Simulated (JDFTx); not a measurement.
# KCl: 7 runs along one coordinate

System: KCl (Fm-3m, 2 atoms in the cell).
Method: Kohn-Sham DFT of a periodic cell, PBEsol, PseudoDojo-SR-PBEsol-0.4.1-standard, no spin polarisation (JDFTx 1.7.0 (patched build)).

The 7 runs differ only in the geometry, by an even scaling of the cell at fixed fractional positions. The structure derives from an entry of the Crystallography Open Database.

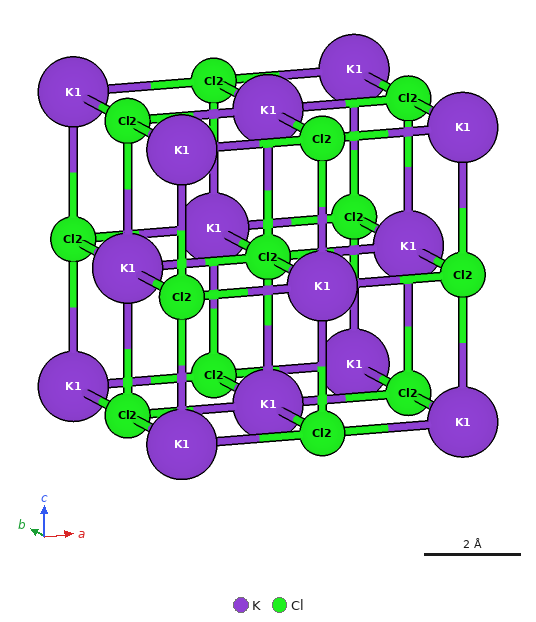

Figure 1. The structure of run 4 (ball-and-stick view of the cell 4 times as large as that of the calculation, set on its symmetry axes, seen slightly off an axis; atoms are numbered from 1 in the order of the input). An atom can appear more than once, as a periodic image.

## Input of run 4
```
lattice \
    0.0000000000     5.9459665594     5.9459665594 \
    5.9459665594     0.0000000000     5.9459665594 \
    5.9459665594     5.9459665594     0.0000000000
coords-type Lattice
ion K      0.0000000000     0.0000000000     0.0000000000 1
ion Cl     0.5000000000     0.5000000000     0.5000000000 1

ion-species pseudo/K.upf
ion-species pseudo/Cl.upf
elec-cutoff 37 296
elec-ex-corr gga-PBEsol
kpoint-folding 7 7 7
elec-smearing Fermi 0.0018374661
elec-n-bands 14
electronic-SCF nIterations 100 energyDiffThreshold 1e-09
electronic-minimize nIterations 30 energyDiffThreshold 1e-7
forces-output-coords Cartesian

dump-name run.$VAR
dump End Ecomponents EigStats BandEigs Kpoints Forces Stress
```

Command:
```bash
jdftx -c 1 -i KCl.in -o KCl.out
```

Lattice vectors (Å) and fractional positions of run 4:
```
   0.000000    3.146470    3.146470
   3.146470    0.000000    3.146470
   3.146470    3.146470    0.000000
K   0.000000  0.000000  0.000000
Cl  0.500000  0.500000  0.500000
```

Run 3 differs from it as follows:
```diff
-    0.0000000000     5.9459665594     5.9459665594 \
-    5.9459665594     0.0000000000     5.9459665594 \
-    5.9459665594     5.9459665594     0.0000000000
+    0.0000000000     5.9060595411     5.9060595411 \
+    5.9060595411     0.0000000000     5.9060595411 \
+    5.9060595411     5.9060595411     0.0000000000
```

## Results, with one run withheld

```tsv
run	volume per atom (Å³)	free energy per atom, from the lowest run given (meV)	pressure (GPa)	gap on the mesh (eV)
1	29.282	2.09	0.76	5.23
2	29.905	0.00	0.32	5.16
3	30.528	?	?	?
4	31.151	0.51	−0.42	5.03
5	31.774	2.76	−0.74	4.97
6	32.397	6.13	−1.00	4.91
7	33.020	10.49	−1.24	4.85
```

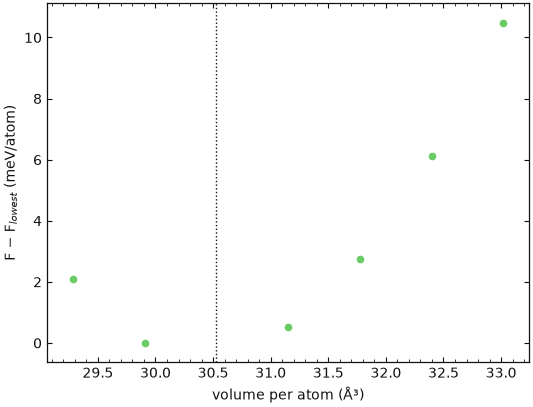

Figure 2. Free energy per atom of the runs given; the dotted line marks run 3.

What should run 3 give?

A cubic polynomial in V^(−2/3) (the Birch–Murnaghan form), fitted to the 6 runs given, misses them by under 0.01 meV per atom. With x = V^(−2/3) − 0.10088 Å⁻², it reads F = 0.67237 − 1309 x + 3.6435e+05 x² + 1.9061e+06 x³ (meV per atom). At run 3 it gives −0.46 meV per atom, and the run itself gives −0.46. The slope of the fit gives a pressure −dF/dV of −0.07 GPa there, and the run prints −0.08 GPa. The fit has its minimum at 30.405 Å³ per atom, where V d²F/dV² gives 18.5 GPa: the bulk modulus at this level, since symmetry fixes the shape and the positions. The gap on the mesh goes, without turning, from 5.23 eV in run 1 to 4.85 eV in run 7; run 3 has 5.09 eV. These are gaps of this functional on this mesh, which can miss the band edges; they aren't the measured gap.

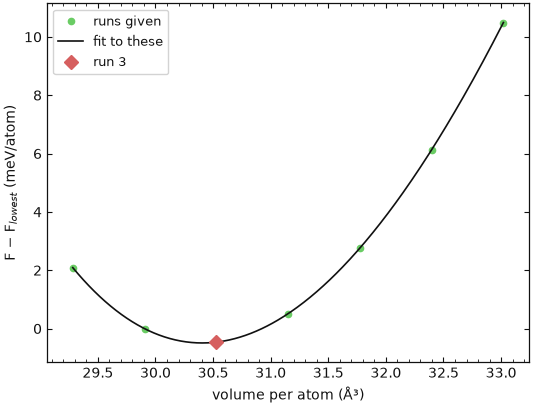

Figure 3. The fit and the withheld run.

## Some lines of the output (run 3)
```
[...]
unit cell volume = 412.025
     Etot =      -43.5354019644806911
        F =      -43.5354019644806911
	HOMO-LUMO gap: +0.187127
	Optical gap  : +0.187127 at state 0 ( [ +0.000000 +0.000000 +0.000000 ] spin 0 )
```

Notes on the run: WARNING: large normalization error in atomic orbital 2s (integral: 0.981092).

Run times: 7 timed runs behind this (PBEsol equation of state; inputs of 2 atoms) took 88 s to 1.7 min of wall time each (median 95 s), on one thread of Intel Xeon Platinum 8488C (Sapphire Rapids). The hosts were shared with other jobs, which can slow a run.
